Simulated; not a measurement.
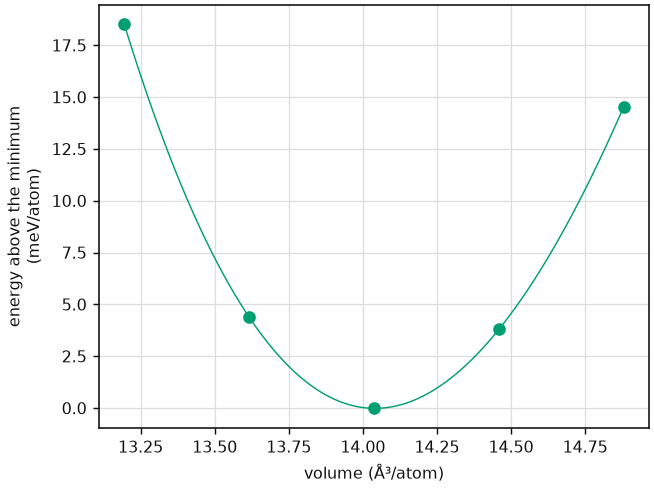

The figure shows the energy above the minimum against volume.

Computed with an electronic-structure code: third-order Birch-Murnaghan fit to density functional energies at scaled volumes of the given relaxed cell, shape and atoms relaxed at each volume (as far as symmetry leaves them free); energies count from the fitted minimum; plane waves with PAW datasets, Γ-centred k mesh. Level: r2SCAN, no spin polarisation.

> For which of these solids was it computed?
A. CaH₂O₂, P-3m1 (No. 164)
B. GaCu₃, Pm-3m (No. 221)
C. MgCu₂, Fd-3m (No. 227)

C, MgCu₂: energy above the minimum from 0.0 meV/atom to 18.5 meV/atom, V0 14.04 Å³/atom, B0 104 GPa. The others give: CaH₂O₂, energy above the minimum from 0.0 meV/atom to 4.9 meV/atom, V0 10.76 Å³/atom, B0 33.1 GPa; GaCu₃, energy above the minimum from 0.0 meV/atom to 23.1 meV/atom, V0 12.14 Å³/atom, B0 149 GPa.

For CaH₂O₂, limits of the calculation: odd k mesh can miss points on the zone edge; pressure derivative unusual.

Cost: 15 of the runs behind this (inputs of 4 to 6 atoms) took 16 s to 2.1 min of wall time each (median 34 s), on one thread of various AMD EPYC, Arm Neoverse and Intel Xeon processors. The hosts were shared, so the times are rough. The program was a development build.
